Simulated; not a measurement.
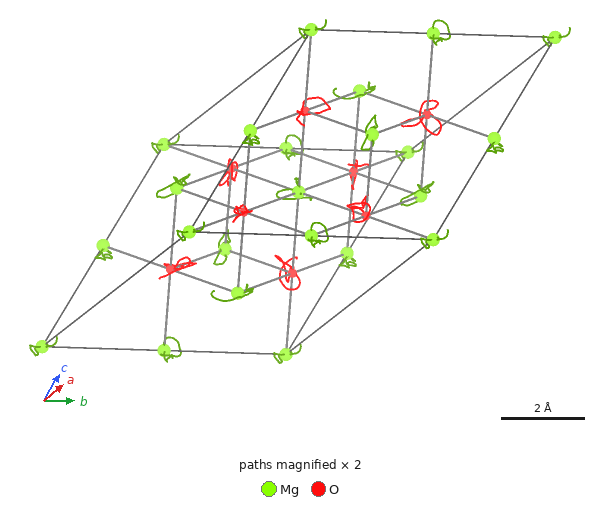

First-principles dynamics of MgO with a Mg vacancy (15 atoms in the cell, charge -2), 190 fs long. Lines trace each atom's path, in the colour of its element; spheres stand at the starting positions. The excursions are magnified 2 times. Seen from a free direction in the reduced simulation cell.

Method: DFT PBE, scalar-relativistic, plane waves, PAW. Settings: plane-wave cutoff 420 eV; k-point mesh 2 × 2 × 2; Fermi-Dirac smearing 0.002 eV; low-accuracy preset; Langevin thermostat (NVT); set temperature 1200 K; time step 1 fs; friction 0.02 per fs.

Input
```yaml
accuracy: low
crystal:
  lattice:
    - [0.0, 4.233, 4.233]
    - [4.233, 0.0, 4.233]
    - [4.233, 4.233, 0.0]
  atoms:
    - { symbol: Mg, position: [0.0, 0.0, 0.0] }
    - { symbol: O, position: [0.25, 0.25, 0.25] }
    - { symbol: Mg, position: [0.0, 0.0, 0.5] }
    - { symbol: O, position: [0.25, 0.25, 0.75] }
    - { symbol: Mg, position: [0.0, 0.5, 0.0] }
    - { symbol: O, position: [0.25, 0.75, 0.25] }
    - { symbol: Mg, position: [0.0, 0.5, 0.5] }
    - { symbol: O, position: [0.25, 0.75, 0.75] }
    - { symbol: O, position: [0.75, 0.25, 0.25] }
    - { symbol: Mg, position: [0.5, 0.0, 0.5] }
    - { symbol: O, position: [0.75, 0.25, 0.75] }
    - { symbol: Mg, position: [0.5, 0.5, 0.0] }
    - { symbol: O, position: [0.75, 0.75, 0.25] }
    - { symbol: Mg, position: [0.5, 0.5, 0.5] }
    - { symbol: O, position: [0.75, 0.75, 0.75] }
total_charge: -2
basis:
  ecutwfc: 420.0
kpoints:
  mp_grid: { grid: [2, 2, 2] }
hamiltonian:
  xc: pbe
scf:
  occupations: { method: fermi_dirac, width: 0.002 }
  lower_state_search: "off"
  max_iter: 91
md:
  timestep: 1
  n_steps: 190
  ensemble: nvt_langevin
  temperature: 1200.0
  initial_velocities: maxwell_boltzmann
  seed: 381347
  friction: 0.02
```

Launched with:
```bash
dft run input.yaml --threads 1 --pin off --max-ram 3072MiB --backend cpu --events-out ev --progress --plain --runs-dir out
```

What do the traces tell about the motion?

In the second half of the run the atoms are, in the root-mean-square, this far from where they began (common drift taken out): O 0.20 Å, Mg 0.19 Å. That is small against the typical shortest distance between atoms in the first frame, about 2.1 Å: the atoms vibrate about their sites and the arrangement holds. The mean temperature in the second half is 1075 K (standard deviation 252 K). The potential energy in the second half lies on average 118 meV per atom above the first frame.

Limits of the set-up: the program's low-accuracy preset was used; the periodic images lie only 6.0 Å apart, so the values are limited by the cell's size; the cell is charged, on a uniform background, and energies carry no finite-size correction.

Cost: 8.9 min on 1 thread of Arm Neoverse V2 (shared host), peak memory 0.47 GiB.
